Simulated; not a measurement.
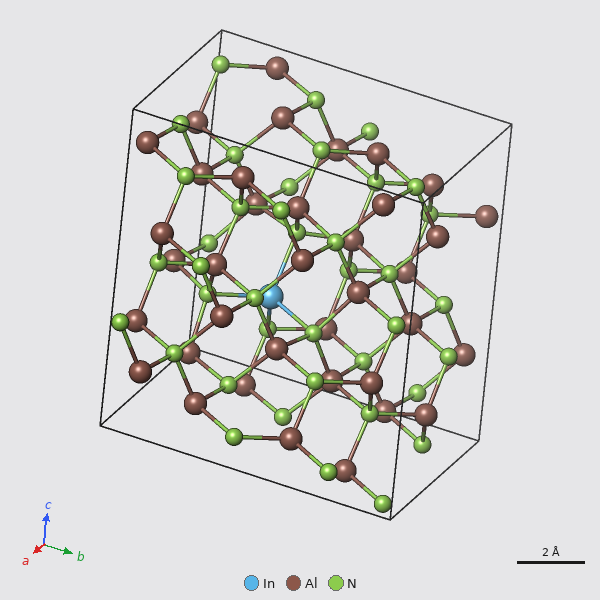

We look at a ball-and-stick model of the crystal slightly off an axis. Lines trace the edges of the supercell. The host is AlN, in a cell of 64 sites, and the cell is neutral.

Question: Describe the defect.

Answer: Indium on an aluminium site (a substitutional impurity). It is bonded to four N in a tetrahedral arrangement at about 2.1 Å.

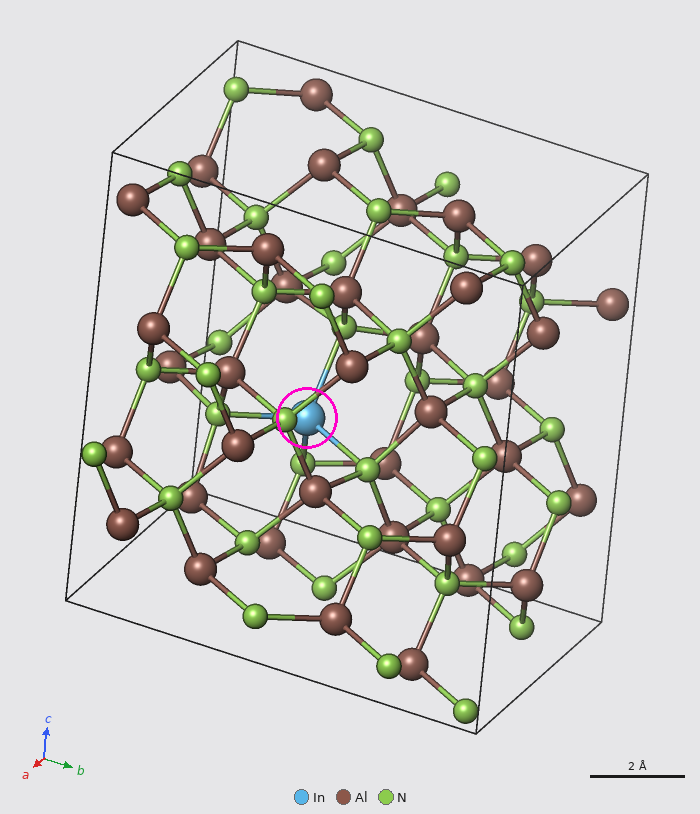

The same cell with a ring at the defect's site.

The atoms were relaxed in the host's cell with DFT PBE, scalar-relativistic, plane waves, PAW.

The PBE relaxation behind this (64 atoms in its input) took 79 s (wall time) on 8 threads of Arm Neoverse V1, with a peak memory of 2.8 GiB. The machine was shared with other jobs. The program was a development build.
